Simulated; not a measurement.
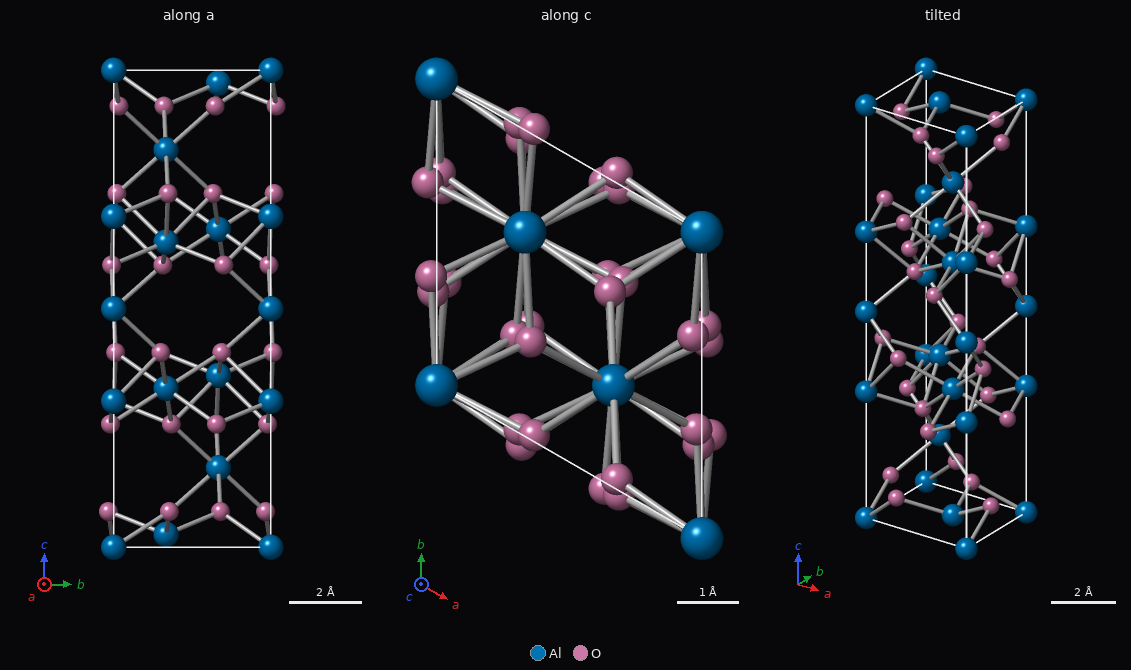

Structure drawing (ball-and-stick), viewed along the a axis, along the c axis and slightly off an axis. The edges of the conventional unit cell are marked.

- The stoichiometry is Al₂O₃.
- It is rhombohedral (trigonal R), space group R-3 (No. 148).
- Content of the cell: 12 Al, 18 O (Z = 6).
- Each Al atom is coordinated by six O at about 1.9 to 2.1 Å. Each O is bonded to four Al at about 1.9 to 2.1 Å. Some metal-metal contacts may not be counted.
- The bonds build a three-dimensional framework.

Its origin is a structure listed in the Materials Project. The cell was then strained or its atoms displaced on purpose. A calculation with the program used it as input.

At this level of theory the run's own cell isn't at rest (stretched, at -23 GPa), so its distances can differ from those at equilibrium, the more so the softer the solid.

Cost: the LDA single point behind this (10 atoms in its input) needed 3.6 s (wall time) on 2 threads of AMD EPYC 7R43 (Zen 3), with a peak memory of 0.43 GiB. The host was shared with other jobs. The program was a development build.
